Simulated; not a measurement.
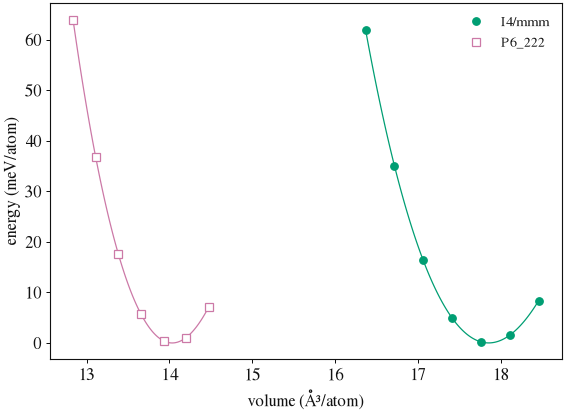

Caption: Energy against volume, with one curve for each structure, for SiO₂. Each energy curve has its own zero, so the curves don't rank the structures.

Settings that differ: I4/mmm: k mesh 6×6×6; P6_222: k mesh 6×6×5.

The fitted equilibrium volumes, smallest first, are P6_222 14.033, I4/mmm 17.852 Å³/atom. The fitted bulk moduli, smallest first, are I4/mmm 139.0, P6_222 173.3 GPa.

How it was computed, with an electronic-structure code: plane-wave DFT, no spin polarisation; energies at scaled volumes of the given cell, shape and fractions fixed, counted from the fit's minimum, third-order Birch-Murnaghan fit. Level: PBE.

```tsv
setting	value
occupations	Fermi–Dirac
smearing width	0.05 eV
potentials	built-in PAW
wave cutoff	420 eV
density cutoff	1680 eV
```

Limits of the calculation: shape and atomic fractions are frozen while scaling, which makes layered, chain and framework solids too stiff.

Cost: of two timed runs behind this (PBE equation of state; inputs of 9 to 12 atoms), the shorter took 26 s of wall time and the longer 35 s, on 4 threads of Arm Neoverse N1 or Arm Neoverse V1. The hosts were shared, and the program was a development build.
